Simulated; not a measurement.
## SiC12: geometry relaxation (part 1 of 3)

System: SiC12 (slab, 13 atoms in the cell).
Method: DFT PBE, scalar-relativistic, plane waves, PAW, PAW set soft_1, no spin polarisation.

The structure derives from a Materials Project entry. The input holds or restrains some coordinates.

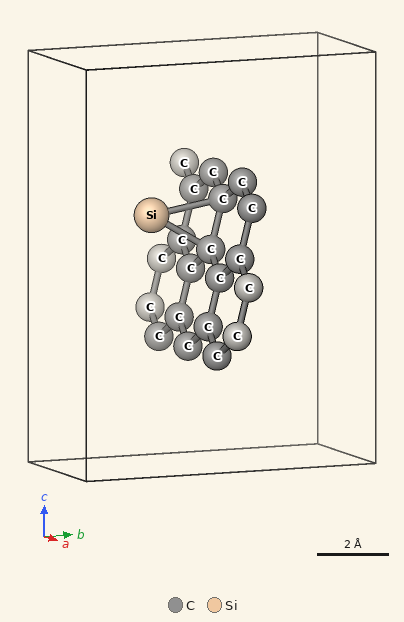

Fig. 1: The starting structure (ball-and-stick view of the cell of the calculation, with the vacuum cut short, seen slightly off an axis; neighbours outside the cell are drawn fainter). An atom can appear more than once, as a periodic image. Near neighbours in the periodic cell (some may lie outside the picture): C has 2 C at 1.38 to 1.42 Å; C has 3 C at 1.38 to 1.49 Å; C has 3 C at 1.38 to 1.49 Å and 1 Si at 1.98 to 2.11 Å; Si has 2 C at 1.98 to 2.11 Å.

Input:
```yaml
crystal:
  lattice:
    - [4.9326910638, 0.0, 0.0]
    - [-1.2331727659, 8.7858796652, 0.0]
    - [0.0, 0.0, 20.2907143276]
  atoms:
    - { symbol: C, position: [0.0197005045, 0.0788020181, 0.1971345087] }
    - { symbol: C, position: [0.5197005045, 0.0788020181, 0.1971345087] }
    - { symbol: C, position: [0.2746256306, 0.0985025226, 0.2311704171] }
    - { symbol: C, position: [0.7746256306, 0.0985025226, 0.2311704171] }
    - { symbol: C, position: [0.2844758829, 0.1379035317, 0.2992422339] }
    - { symbol: C, position: [0.7844758829, 0.1379035317, 0.2992422339] }
    - { symbol: C, position: [0.0392966974, 0.1571967136, 0.3324023517] }
    - { symbol: C, position: [0.5392966974, 0.1571967136, 0.3324023517] }
    - { symbol: C, position: [0.0496769426, 0.1987212268, 0.4035397394] }
    - { symbol: C, position: [0.5496769426, 0.1987212268, 0.4035397394] }
    - { symbol: C, position: [0.3040736089, 0.2163107297, 0.4332382875] }
    - { symbol: C, position: [0.8040736089, 0.2163107297, 0.4332382875] }
    - { symbol: Si, position: [0.4290736089, 0.9663107297, 0.3822920052] }
basis:
  ecutwfc: 420
kpoints:
  mp_grid: { grid: [6, 3, 1] }
hamiltonian:
  xc: pbe
  pseudopotentials: { kind: paw, paw: { folder: soft_1 } }
scf:
  occupations: { method: gaussian, width: 0.1 }
output:
  forces: true
  eigenvalues: true
  write_density: true
  write_potential: true
  elf: true
  volumetric_format: npy
relax:
  adjacent_minimum: "off"
  f_tol: 0.025
  max_steps: 16
  constraints:
    - { sites: [0, 1, 2, 3, 4, 5, 6, 7, 8, 9, 10, 11] }
    - { sites: [12], fix: xy }
efield:
  axis: 3
  dipole_correction: true
  ramp_width: 0.04
```

Machine: 4 threads of Arm Neoverse V2, 24 GiB of memory available, shared host.

Run as:
```bash
dft run input.yaml --threads 4 --pin off --max-ram 12288MiB --backend cpu --events-out ev --progress --plain --runs-dir out
```

The program's output:
```
Engine: dft, aarch64-unknown-linux-gnu
Pseudopotentials: kind: paw
Pseudopotential: C, paw, valence charge 4, recommended cutoff 420 eV (normal), [file]
Pseudopotential: Si, paw, valence charge 4, recommended cutoff 420 eV (normal), [file]
Functional definition: PBE
  parameter kappa = 0.804
  parameter beta = 0.06672455060314922
  exchange = pbe_x(kappa = kappa, mu = beta*pi^2/3)
  correlation = pbe_c(beta = beta)
Crystal: 13 atoms, lattice volume = 879.360 Å³
Basis set: ecut = 420 eV, 17169 PW (Γ), exchange–correlation on 72×120×288 points (8 copies of the dense FFT grid, shifted against one another)
Bands: 39, of which v1, the nominal top of the filled ones, is band 26 counted from 1 (25 counted from 0)
Symmetry: 1 space group operations
Space group: P1 (ITA 1), of the structure as read, at distance tolerance 9.6e-5 Å
k-points: 10 of 18 (time reversal used)
Non-local potential: C, projectors of the file, l = 0: 2, l = 1: 2, l = 2: 1
Non-local potential: Si, projectors of the file, l = 0: 2, l = 1: 2, l = 2: 1
PAW form: soft (Blöchl's): semilocal exchange-correlation on the pseudo side does not see the compensation charge
PAW one-centre angular grid: C, 110 points (default); XC on 64 Gauss nodes
PAW one-centre angular grid: Si, 110 points (default); XC on 64 Gauss nodes
Initial density: superposition of atomic densities (neutral atoms: chi_scale 0, normalization atom)
Initial wavefunctions: pseudopotential atomic-orbital guess
Functional: x = pbe(κ = 0.804, μ = 0.2195149727645171), c = pbe(β = 0.06672455060314922)
SCF iter   1: F=—  HF=-3640.679421 eV  |F-HF|=—  |Δ(HF+E_count)|=         —  Δρ=4.79e-2  dr2=2.74e1  ethr=3.10e-3  p=0.000 e·Å  D=5.76e-8 V/Å  ΔV_dip=-0.00 eV  dr2_dipole=3.81e-1  V_vac-E_F(+/−)=8.53/8.53 eV  ⟨swp⟩=8.9  Hψ=2335  notcnv=0  defer=26
efield: sawtooth ramp at fractional position 0.7952 (placed from the atoms, in the widest stretch of the axis that holds none; the zero of the levels goes with the place), width 0.0400; the density the first Hamiltonian is built on has a dipole p = 0.000 e·Å; the dipole correction subtracts the counter field D = 5.76e-8 V/Å, which shifts the + side's vacuum level by -0.00 eV against the − side's; the planar-averaged density in the ramp window peaks in size at 2.5e-7 e/Å³
preconditioner: auto → LDOS  [metal: Δε(μ)=0.040 eV  Ē_g=12.437 eV  σ=0.100 eV  W_gap=0.22  n_scr=76 (ndim 8)  ℏωp=8.6 eV  f_vac=0.743  D(μ)=7.95/eV (n_scr^D=22)  β→1.0]
SCF iter   2: F=—  HF=-3631.267072 eV  |F-HF|=—  |Δ(HF+E_count)|=    9.41e0  Δρ=1.71e-2  dr2=6.56e0  ethr=3.10e-3  p=0.011 e·Å  D=2.25e-3 V/Å  ΔV_dip=-0.05 eV  dr2_dipole=1.44e0  V_vac-E_F(+/−)=6.58/6.62 eV  ⟨swp⟩=4.6  Hψ=1108  notcnv=0  defer=65
SCF iter   3: F=—  HF=-3631.367218 eV  |F-HF|=—  |Δ(HF+E_count)|=   1.00e-1  Δρ=9.89e-3  dr2=3.62e0  ethr=3.10e-3  p=0.223 e·Å  D=4.58e-2 V/Å  ΔV_dip=-0.93 eV  dr2_dipole=7.18e-1  V_vac-E_F(+/−)=5.65/6.58 eV  ⟨swp⟩=4.3  Hψ=828  notcnv=0  defer=62
SCF iter   4: F=—  HF=-3631.220275 eV  |F-HF|=—  |Δ(HF+E_count)|=   1.47e-1  Δρ=3.63e-3  dr2=1.95e-1  ethr=3.10e-3  p=0.152 e·Å  D=3.12e-2 V/Å  ΔV_dip=-0.63 eV  dr2_dipole=1.05e-4  V_vac-E_F(+/−)=5.82/6.45 eV  ⟨swp⟩=3.1  Hψ=540  notcnv=0  defer=59
SCF iter   5: F=—  HF=-3631.204993 eV  |F-HF|=—  |Δ(HF+E_count)|=   1.53e-2  Δρ=1.45e-3  dr2=4.46e-2  ethr=3.76e-4  p=0.169 e·Å  D=3.47e-2 V/Å  ΔV_dip=-0.70 eV  dr2_dipole=1.33e-3  V_vac-E_F(+/−)=5.58/6.28 eV  ⟨swp⟩=3.3  Hψ=611  notcnv=0  defer=57
SCF iter   6: F=—  HF=-3631.200651 eV  |F-HF|=—  |Δ(HF+E_count)|=   4.34e-3  Δρ=9.20e-4  dr2=3.48e-2  ethr=8.58e-5  p=0.173 e·Å  D=3.55e-2 V/Å  ΔV_dip=-0.72 eV  dr2_dipole=6.99e-3  V_vac-E_F(+/−)=5.47/6.19 eV  ⟨swp⟩=2.4  Hψ=575  notcnv=0  defer=57
SCF iter   7: F=—  HF=-3631.199658 eV  |F-HF|=—  |Δ(HF+E_count)|=   9.93e-4  Δρ=4.50e-4  dr2=7.29e-3  ethr=6.68e-5  p=0.169 e·Å  D=3.48e-2 V/Å  ΔV_dip=-0.71 eV  dr2_dipole=6.60e-4  V_vac-E_F(+/−)=5.44/6.15 eV  ⟨swp⟩=1.0  Hψ=333  notcnv=0  defer=57
SCF iter   8: F=—  HF=-3631.199248 eV  |F-HF|=—  |Δ(HF+E_count)|=   4.10e-4  Δρ=1.61e-4  dr2=8.22e-4  ethr=1.40e-5  p=0.166 e·Å  D=3.42e-2 V/Å  ΔV_dip=-0.69 eV  dr2_dipole=1.64e-4  V_vac-E_F(+/−)=5.43/6.12 eV  ⟨swp⟩=1.0  Hψ=372  notcnv=0  defer=57
SCF iter   9: F=—  HF=-3631.199247 eV  |F-HF|=—  |Δ(HF+E_count)|=   7.96e-7  Δρ=4.82e-5  dr2=3.54e-5  ethr=1.58e-6  p=0.165 e·Å  D=3.39e-2 V/Å  ΔV_dip=-0.69 eV  dr2_dipole=3.02e-6  V_vac-E_F(+/−)=5.43/6.11 eV  ⟨swp⟩=1.0  Hψ=333  notcnv=0  defer=57
SCF iter  10: F=-3631.199257 eV  HF=-3631.199260 eV  |F-HF|=2.85e-6  |Δ(HF+E_count)|=   1.25e-5  Δρ=2.50e-5  dr2=8.50e-6  ethr=3.00e-8  p=0.164 e·Å  D=3.38e-2 V/Å  ΔV_dip=-0.69 eV  dr2_dipole=5.49e-7  V_vac-E_F(+/−)=5.43/6.11 eV  ⟨swp⟩=35.6  Hψ=5758  notcnv=0
SCF 1 converged in 10 iterations: F = -3631.199257 eV  dr2 = 8.50e-6
  Residual-converged pass: ⟨swp⟩=1.0  Hψ=430  notcnv=0  max |occ|·‖R‖ = 7.0e-9 eV (tolerance 1.0e-8 eV)  dr2=8.50e-6  dr2_onsite=9.78e-8  max |Δocc| = 1.6e-10
  greatest PAW one-centre occupation: 0.751 electrons in one spin orbital (limit 2), on the Si atom at site 12 (counted from 0), in its partial waves of l = 0
relax step   1: F+E_penalty+E_count = -3631.19925713 eV  Δ(F+E_penalty+E_count) = +0.000e0 eV  max|allowed force component| = 7.799e-1 eV/Å  Δτ_max = 0.0000 Å  (10 SCF iters, dr2 threshold 1.56e-5 eV, accepted)
Initial density: handed on by an earlier stage of this run
Initial wavefunctions: those handed on with the density
iter 1 solved again at ethr=1.73e-5 eV; its pass at ethr=3.10e-3 eV (dr2=8.97e-3 eV) is discarded
SCF iter   1: F=—  HF=-3631.247922 eV  |F-HF|=—  |Δ(HF+E_count)|=         —  Δρ=8.19e-4  dr2=8.81e-3  ethr=1.73e-5  p=0.164 e·Å  D=3.38e-2 V/Å  ΔV_dip=-0.69 eV  dr2_dipole=2.88e-5  V_vac-E_F(+/−)=5.42/6.11 eV  ⟨swp⟩=2.3  Hψ=1351  notcnv=0  defer=57
efield: sawtooth ramp at fractional position 0.7952 (handed on by an earlier solve), width 0.0400; the density the first Hamiltonian is built on has a dipole p = 0.164 e·Å; the dipole correction subtracts the counter field D = 3.38e-2 V/Å, which shifts the + side's vacuum level by -0.69 eV against the − side's; the planar-averaged density in the ramp window peaks in size at 3.8e-7 e/Å³
preconditioner: auto → LDOS  [metal: Δε(μ)=0.010 eV  Ē_g=11.219 eV  σ=0.100 eV  W_gap=0.06  n_scr=76 (ndim 8)  ℏωp=8.9 eV  f_vac=0.767  D(μ)=13.00/eV (n_scr^D=68)  β→1.0]
SCF iter   2: F=—  HF=-3631.247001 eV  |F-HF|=—  |Δ(HF+E_count)|=   9.21e-4  Δρ=3.06e-4  dr2=1.01e-3  ethr=1.69e-5  p=0.168 e·Å  D=3.46e-2 V/Å  ΔV_dip=-0.70 eV  dr2_dipole=5.42e-5  V_vac-E_F(+/−)=5.41/6.11 eV  ⟨swp⟩=2.2  Hψ=549  notcnv=0  defer=57
SCF iter   3: F=—  HF=-3631.247091 eV  |F-HF|=—  |Δ(HF+E_count)|=   9.02e-5  Δρ=1.62e-4  dr2=5.88e-4  ethr=1.94e-6  p=0.170 e·Å  D=3.49e-2 V/Å  ΔV_dip=-0.71 eV  dr2_dipole=6.33e-5  V_vac-E_F(+/−)=5.40/6.11 eV  ⟨swp⟩=2.6  Hψ=585  notcnv=0  defer=57
SCF iter   4: F=—  HF=-3631.247102 eV  |F-HF|=—  |Δ(HF+E_count)|=   1.12e-5  Δρ=9.20e-5  dr2=1.43e-4  ethr=1.13e-6  p=0.170 e·Å  D=3.51e-2 V/Å  ΔV_dip=-0.71 eV  dr2_dipole=5.18e-6  V_vac-E_F(+/−)=5.40/6.11 eV  ⟨swp⟩=1.0  Hψ=333  notcnv=0  defer=57
SCF iter   5: F=-3631.247085 eV  HF=-3631.247101 eV  |F-HF|=1.54e-5  |Δ(HF+E_count)|=   1.58e-6  Δρ=3.19e-5  dr2=2.06e-5  ethr=7.31e-8  p=0.171 e·Å  D=3.52e-2 V/Å  ΔV_dip=-0.71 eV  dr2_dipole=1.89e-6  V_vac-E_F(+/−)=5.40/6.11 eV  ⟨swp⟩=22.6  Hψ=4340  notcnv=0
SCF 2 converged in 5 iterations: F = -3631.247085 eV  dr2 = 2.06e-5
[... from here on the iterations of each SCF are left out, up to the last one ...]
relax step   2: F+E_penalty+E_count = -3631.24708510 eV  Δ(F+E_penalty+E_count) = -4.783e-2 eV  max|allowed force component| = 6.380e-1 eV/Å  Δτ_max = 0.0676 Å  (5 SCF iters, dr2 threshold 3.80e-5 eV, accepted)
efield: sawtooth ramp at fractional position 0.7952 (handed on by an earlier solve), width 0.0400; the density the first Hamiltonian is built on has a dipole p = 0.171 e·Å; the dipole correction subtracts the counter field D = 3.52e-2 V/Å, which shifts the + side's vacuum level by -0.71 eV against the − side's; the planar-averaged density in the ramp window peaks in size at 4.3e-7 e/Å³
preconditioner: auto → LDOS  [metal: Δε(μ)=0.039 eV  Ē_g=11.168 eV  σ=0.100 eV  W_gap=0.21  n_scr=76 (ndim 8)  ℏωp=8.9 eV  f_vac=0.765  D(μ)=12.55/eV (n_scr^D=68)  β→1.0]
SCF 3 converged in 6 iterations: F = -3631.338773 eV  dr2 = 8.61e-6
  Residual-converged pass: ⟨swp⟩=1.3  Hψ=433  notcnv=0  max |occ|·‖R‖ = 7.0e-9 eV (tolerance 1.0e-8 eV)  dr2=8.61e-6  dr2_onsite=8.90e-8  max |Δocc| = 5.8e-11
relax step   3: F+E_penalty+E_count = -3631.33877332 eV  Δ(F+E_penalty+E_count) = -9.169e-2 eV  max|allowed force component| = 3.378e-1 eV/Å  Δτ_max = 0.1950 Å  (6 SCF iters, dr2 threshold 2.54e-5 eV, accepted)
efield: sawtooth ramp at fractional position 0.7952 (handed on by an earlier solve), width 0.0400; the density the first Hamiltonian is built on has a dipole p = 0.192 e·Å; the dipole correction subtracts the counter field D = 3.94e-2 V/Å, which shifts the + side's vacuum level by -0.80 eV against the − side's; the planar-averaged density in the ramp window peaks in size at 3.7e-7 e/Å³
preconditioner: auto → LDOS  [metal: Δε(μ)=0.080 eV  Ē_g=11.112 eV  σ=0.100 eV  W_gap=0.40  n_scr=76 (ndim 8)  ℏωp=8.9 eV  f_vac=0.764  D(μ)=11.80/eV (n_scr^D=56)  β→1.0]
SCF 4 converged in 6 iterations: F = -3631.397163 eV  dr2 = 4.73e-6
relax step   4: F+E_penalty+E_count = -3631.39716349 eV  Δ(F+E_penalty+E_count) = -5.839e-2 eV  max|allowed force component| = 2.982e-1 eV/Å  Δτ_max = 0.2000 Å  (6 SCF iters, dr2 threshold 3.20e-5 eV, accepted)
efield: sawtooth ramp at fractional position 0.7952 (handed on by an earlier solve), width 0.0400; the density the first Hamiltonian is built on has a dipole p = 0.209 e·Å; the dipole correction subtracts the counter field D = 4.31e-2 V/Å, which shifts the + side's vacuum level by -0.87 eV against the − side's; the planar-averaged density in the ramp window peaks in size at 4.1e-7 e/Å³
preconditioner: auto → LDOS  [insulator: Δε(μ)=0.127 eV  Ē_g=11.062 eV  σ=0.100 eV  W_gap=0.56  n_scr=76 (ndim 8)  ℏωp=8.9 eV  f_vac=0.762  D(μ)=10.10/eV (n_scr^D=44)  ε∞_Penn≈1.6  β→1.0]
SCF 5 converged in 6 iterations: F = -3631.474819 eV  dr2 = 8.38e-6
relax step   5: F+E_penalty+E_count = -3631.47481896 eV  Δ(F+E_penalty+E_count) = -7.766e-2 eV  max|allowed force component| = 5.312e-1 eV/Å  Δτ_max = 0.1950 Å  (6 SCF iters, dr2 threshold 2.49e-5 eV, accepted)
efield: sawtooth ramp at fractional position 0.7952 (handed on by an earlier solve), width 0.0400; the density the first Hamiltonian is built on has a dipole p = 0.220 e·Å; the dipole correction subtracts the counter field D = 4.53e-2 V/Å, which shifts the + side's vacuum level by -0.92 eV against the − side's; the planar-averaged density in the ramp window peaks in size at 4.2e-7 e/Å³
preconditioner: auto → LDOS  [insulator: Δε(μ)=0.139 eV  Ē_g=11.018 eV  σ=0.100 eV  W_gap=0.62  n_scr=76 (ndim 8)  ℏωp=8.9 eV  f_vac=0.759  D(μ)=8.71/eV (n_scr^D=28)  ε∞_Penn≈1.6  β→1.0]
SCF 6 converged in 5 iterations: F = -3631.605578 eV  dr2 = 9.58e-5
relax step   6: F+E_penalty+E_count = -3631.60557801 eV  Δ(F+E_penalty+E_count) = -1.308e-1 eV  max|allowed force component| = 7.831e-1 eV/Å  Δτ_max = 0.1950 Å  (5 SCF iters, dr2 threshold 1.00e-4 eV, accepted)
efield: sawtooth ramp at fractional position 0.7952 (handed on by an earlier solve), width 0.0400; the density the first Hamiltonian is built on has a dipole p = 0.226 e·Å; the dipole correction subtracts the counter field D = 4.66e-2 V/Å, which shifts the + side's vacuum level by -0.95 eV against the − side's; the planar-averaged density in the ramp window peaks in size at 5.7e-7 e/Å³
preconditioner: auto → LDOS  [insulator: Δε(μ)=0.156 eV  Ē_g=10.977 eV  σ=0.100 eV  W_gap=0.64  n_scr=76 (ndim 8)  ℏωp=8.9 eV  f_vac=0.757  D(μ)=8.36/eV (n_scr^D=24)  ε∞_Penn≈1.7  β→1.0]
SCF 7 converged in 7 iterations: F = -3631.762093 eV  dr2 = 1.09e-5
```
